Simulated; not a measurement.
System: SnSe₂ (space group P-3m1).

Computed with an electronic-structure code: plane-wave DFT, no spin polarisation; energies at scaled volumes of the given cell, shape and fractions fixed, counted from the fit's minimum, third-order Birch-Murnaghan fit. All runs: no spin polarisation.

| setting | value |
| --- | --- |
| k mesh | 8×8×5 |
| occupations | Fermi–Dirac |
| smearing width | 0.05 eV |
| potentials | built-in PAW |

Settings that differ: r2SCAN: density cutoff 2000 eV, wave cutoff 500 eV; PBEsol: density cutoff 1680 eV, wave cutoff 420 eV.

Predict the pressure against volume, with one curve for each functional. The cases: r2SCAN; PBEsol.

The fitted equilibrium volumes, smallest first, are PBEsol 26.658, r2SCAN 26.999 Å³/atom. The fitted bulk moduli, smallest first, are PBEsol 64.8, r2SCAN 66.1 GPa. For r2SCAN, the pressure falls from 9.43 GPa at volume 24.18 Å³/atom to −0.64 GPa at 27.27 Å³/atom, and changes sign near 27.01 Å³/atom. For PBEsol, the pressure falls from 7.95 GPa at volume 24.18 Å³/atom to −1.39 GPa at 27.27 Å³/atom, and changes sign near 26.66 Å³/atom.

r2SCAN:
```
volume (Å³/atom)  pressure (GPa)
           24.18            9.43
           24.70            7.26
           25.21            5.32
           25.73            3.57
           26.24            2.01
           26.76            0.61
           27.27           -0.64
```

PBEsol:
```
volume (Å³/atom)  pressure (GPa)
           24.18            7.95
           24.70            5.93
           25.21            4.13
           25.73            2.51
           26.24            1.06
           26.76           -0.23
           27.27           -1.39
```

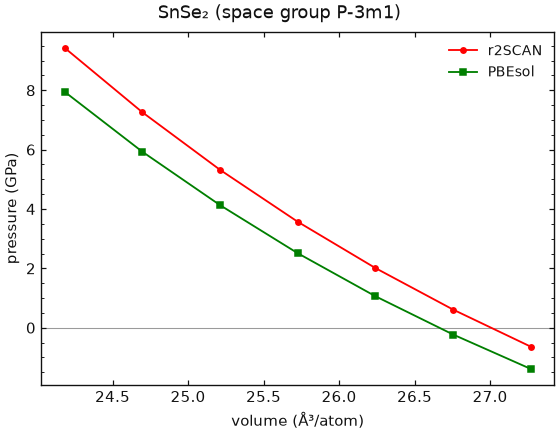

Limits of the calculation: the atomic fractions, and in a volume scan the shape, are frozen while scaling, which makes layered, chain and framework solids too stiff.

Wall times with 3 atoms in the input: r2SCAN single point (7 runs), 5.7 to 7.1 s each; PBEsol single point (7 runs), 5.2 to 8.6 s each; r2SCAN equation of state, 43 s; PBEsol equation of state, 46 s. They ran on one thread of Intel Xeon at 2.3 GHz. The times give a sense of scale, and aren't a controlled comparison. The hosts were shared, and the program was a development build.
